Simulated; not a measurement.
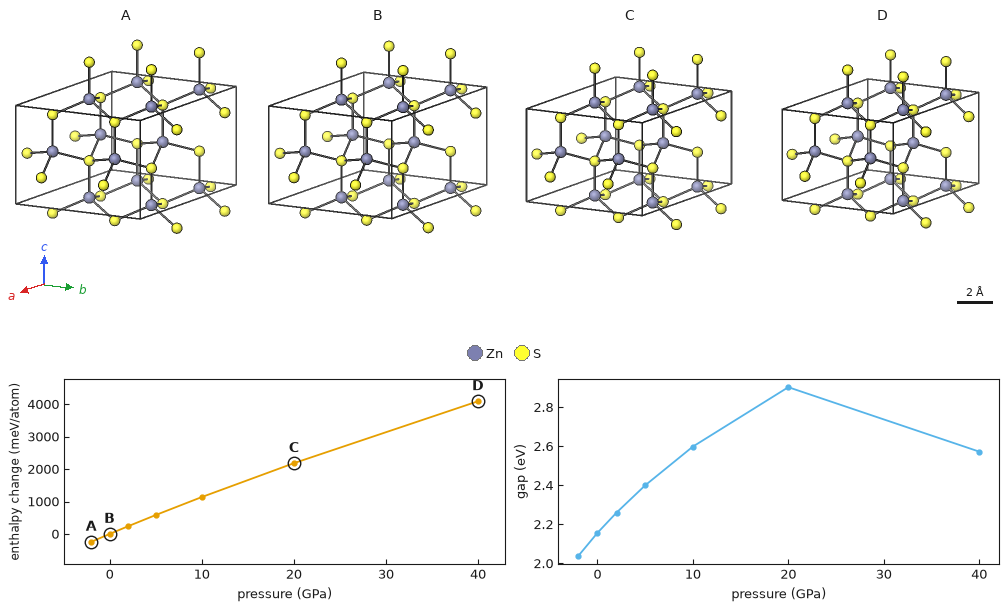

Members of a series of calculations on crystalline ZnS (set up in P6_3mc), marked on the first curve. The picture is a ball-and-stick view of the cell of the calculation, repeated to show the pattern, seen from a free direction.

Method: DFT PBEsol, scalar-relativistic, plane waves, PAW. Settings: plane-wave cutoff 420 eV; k-point mesh 12 × 12 × 6; occupations gaussian; smearing width 0.02 eV; no spin polarisation.

Describe the series.

The structure is relaxed at several pressures. A (pressure −2.0 GPa): enthalpy change −243 meV/atom, volume 19.75 Å³ per atom, gap 2.04 eV. B (pressure 0.0 GPa): enthalpy change 0.0 meV/atom, volume 19.22 Å³ per atom, gap 2.16 eV. C (pressure 20.0 GPa): enthalpy change 2181 meV/atom, volume 16.16 Å³ per atom, gap 2.90 eV. D (pressure 40.0 GPa): enthalpy change 4090 meV/atom, volume 14.56 Å³ per atom, gap 2.57 eV. The rest compares A with D. The drawn cell changes as follows: a = b 7.635 → 6.821 Å (−10.7 %), c 6.260 → 5.781 Å (−7.7 %); the volume changes by −26.3 %. Among the bonded contacts that change: S–Zn 2.341 → 2.106 to 2.120 Å.

Run times: 7 of the runs behind this (inputs of 4 atoms) needed 53 to 66 s of wall time each (median 60 s), on one thread of Arm Neoverse V1. Among them: PBEsol cell relaxation, 66 s. The hosts were shared, so the times are rough. The program was a development build.
